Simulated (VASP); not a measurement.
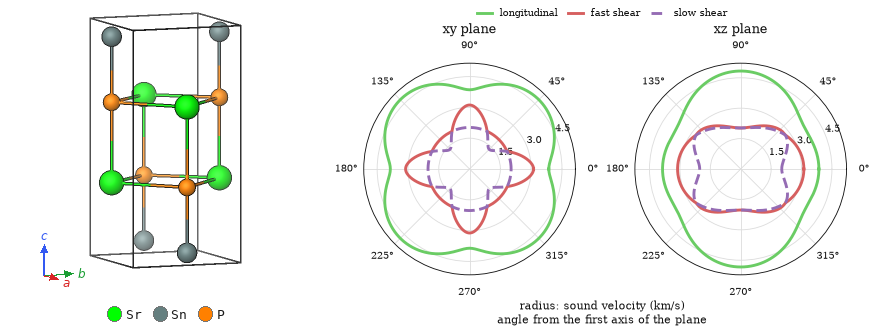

Plotted: sound velocities against the direction of travel in the xy and xz planes, from the elastic constants and the density for SrSnP, space group P4/nmm (No. 129). The cell is drawn beside the plot.

The given structure:
```yaml
crystal:
  lattice:
    - [4.32377, 0.00000, 0.00000]
    - [0.00000, 4.32377, 0.00000]
    - [0.00000, 0.00000, 8.89853]
  atoms:
    - { symbol: Sr, position: [0.00000, 0.50000, 0.66747] }
    - { symbol: Sr, position: [0.50000, 0.00000, 0.33253] }
    - { symbol: Sn, position: [0.50000, 0.00000, 0.94792] }
    - { symbol: Sn, position: [0.00000, 0.50000, 0.05208] }
    - { symbol: P, position: [0.00000, 0.50000, 0.32832] }
    - { symbol: P, position: [0.50000, 0.00000, 0.67168] }
```

How it was computed, with VASP 6.6.1: plane-wave DFT, no spin polarisation; elastic constants in Voigt order on the axes of the given cell. Level: PBEsol.

- k mesh: 8×8×4
- occupations: Gaussian
- smearing width: 0.03 eV
- potentials: VASP PAW PBE potentials, recommended
- wave cutoff: 600 eV
- read at: relaxed cell

The cell shown is the relaxed one, at which the result was read.

How fast does sound travel along the Cartesian axes?

Along x the longitudinal wave runs at 3.86 km/s and the transverse ones at 3.12 and 2.02 km/s; along y the longitudinal wave runs at 3.86 km/s and the transverse ones at 3.12 and 2.02 km/s; along z the longitudinal wave runs at 4.83 km/s and the transverse ones at 2.02 and 2.02 km/s; along x + y they run at 4.77, 2.02 and 1.35 km/s (density 4.74 g/cm³).

The PBEsol elastic-constant run behind this (6 atoms in its input) needed 38 min on 2 MPI ranks of Intel Xeon 6975P-C (Granite Rapids). Command: `mpirun -np 2 vasp_std > vasp.out`. The host was shared with other jobs, which can slow a run.
